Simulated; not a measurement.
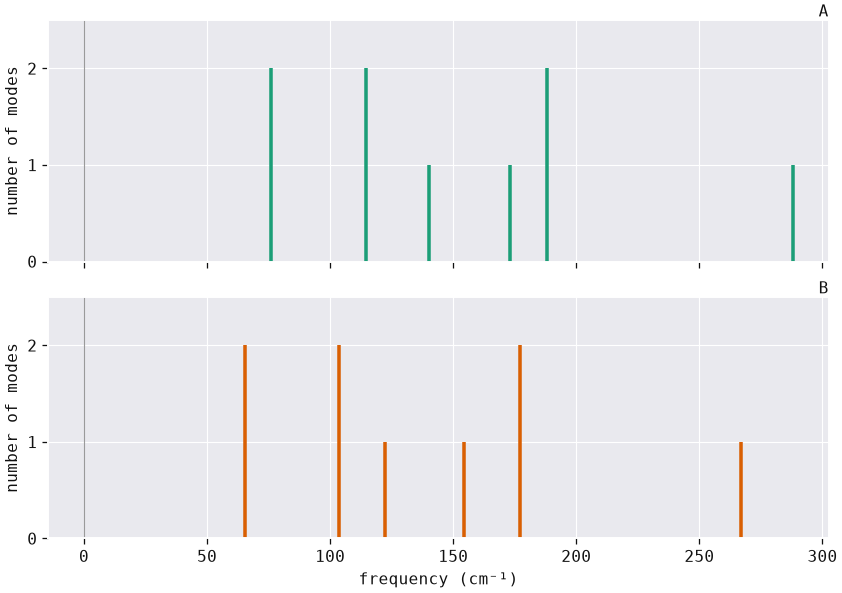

The figure compares two calculations of the zone-centre optical phonon frequencies (the three acoustic modes are left out). The first is for TiCd, space group P4/nmm (No. 129).

Cell as given: a = 2.868 Å, b = 2.868 Å, c = 8.861 Å, α = 90.00°, β = 90.00°, γ = 90.00°; 4 atoms.

How it was computed, with an electronic-structure code: harmonic phonon frequencies at the zone centre with atoms at rest in the given cell, without the long-range term of polar modes, the three translations left out, imaginary frequencies are negative; plane waves with PAW datasets, Γ-centred k mesh. Level: PBEsol, no spin polarisation.

- wave cutoff: 420 eV
- k mesh: 14×14×6
- occupations: Fermi–Dirac
- smearing width: 0.15 eV
- pressure: 0 GPa
- phonon method: linear response

In the second, the cell is compressed by 5.4 % in volume, to 17.24 Å³/atom, with shape and atoms relaxed (pressure 6 GPa against 0).

Which of A and B is the second calculation, and what did the change do?

Answer. A. The highest mode rises from 266.9 to 288.1 cm⁻¹ (+7.9 %) and the lowest optical mode rises from 65.6 to 76.0 cm⁻¹ (+16 %). The shift of the highest mode amounts to a Grüneisen parameter of 1.38.

For both, limits of the calculation: metal sensitive to the k mesh.

Run times: of two timed runs behind this (PBEsol phonon), the shorter needed 5 min of wall time and the longer 6.7 min, on one thread of Arm Neoverse V1 or Arm Neoverse V2. Launch command: `dft run input.yaml --threads 1 --pin off --max-ram 3072MiB --backend cpu --events-out ev --progress --plain --runs-dir out`. The hosts were shared, and the program was a development build.
